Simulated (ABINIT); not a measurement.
Run report: ZrPbO3, effective mass calculation (part 3 of 3)

Continued. System: ZrPbO3 (Pm-3m, 5 atoms in the cell). Method: Kohn-Sham DFT of a periodic cell, LDA, PseudoDojo NC SR LDA v0.4.1 standard, no spin polarisation (ABINIT 10.8.3); cutoff 1142.88 eV, 4×4×4 k-mesh, fixed occupations. The structure derives from a Materials Project entry.

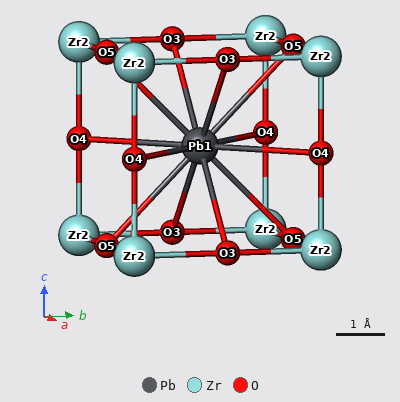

Fig. 1: The input geometry (ball-and-stick view of the cell of the calculation, seen slightly off an axis; atoms are numbered from 1 in the order of the input). An atom can appear more than once, as a periodic image.

**Input file**
```
# Datasets
ndtset 3

# Pseudopotentials
pp_dirpath "./"
pseudos "Pb.upf, Zr.upf, O.upf"

# Structure
acell 3*1.0
rprim
     7.7635734029     0.0000000000     0.0000000000
     0.0000000000     7.7635734029     0.0000000000
     0.0000000000     0.0000000000     7.7635734029
ntypat 3
znucl 82 40 8
natom 5
typat 1 2 3 3 3
chkprim 0
chksymtnons 0
tolsym 1.0e-6
xred
            1/2            1/2            1/2
            0.0            0.0            0.0
            0.0            1/2            0.0
            0.0            0.0            1/2
            1/2            0.0            0.0

# Plane-wave basis
ecut 42.0
ecutsm 0.5

# Exchange and correlation
ixc 7

# Bands and occupations
occopt 1

# SCF cycle
nstep 80
diemac 6.0

# Output
iomode 3
prteig 0
prtebands 0

# Dataset 1: ground state
kptopt1 1
ngkpt1 4 4 4
nshiftk1 1
shiftk1 0.0 0.0 0.0
nband1 22
tolvrs1 1.0e-14
prtden1 1
prtwf1 0

# Datasets 2 and 3: the band edges
kptopt2 0
nkpt2 1
kpt2
  1/2 0.0 0.0
istwfk2 1*1
nband2 28
getden2 1
kptopt3 0
nkpt3 1
kpt3
  1/2 0.0 0.0
istwfk3 1*1
nband3 28
getden3 1

# Dataset 2: bands at fixed density
iscf2 -2
nbdbuf2 2
tolwfr2 1.0e-20
nstep2 200

# Dataset 3: effective masses
iscf3 -3
getwfk3 2
rfelfd3 2
rfdir3 1 1 1
nqpt3 1
qpt3 0.0 0.0 0.0
tolwfr3 1.0e-20
nbdbuf3 2
nstep3 200
efmas3 1
efmas_bands3 22 23
efmas_calc_dirs3 1
efmas_n_dirs3 5
efmas_dirs3
  1 0 0
  0 1 0
  0 0 1
  1 1 0
  1 1 1
efmas_ntheta3 60
prtwf3 0
prtden3 0
prtpot3 0
```

Command:
```bash
abinit run.abi > log 2>&1
```

**Summary**

- outcome: converged
- space group (tolerance 0.01 Å): Pm-3m (221)
- electrons treated: 44
- free energy: −4644.5525 eV
- Fermi energy: 5.198 eV
- pressure: 0.00 GPa
- largest force (length of the vector): under 0.001 eV/Å
- hardware: 1 thread of Intel Xeon (Sapphire Rapids), 32 GiB of memory available, shared host
- wall time: 1.9 min
- peak memory: 0.38 GiB

**Remarks**

Spin–orbit coupling is left out, which matters for Pb.
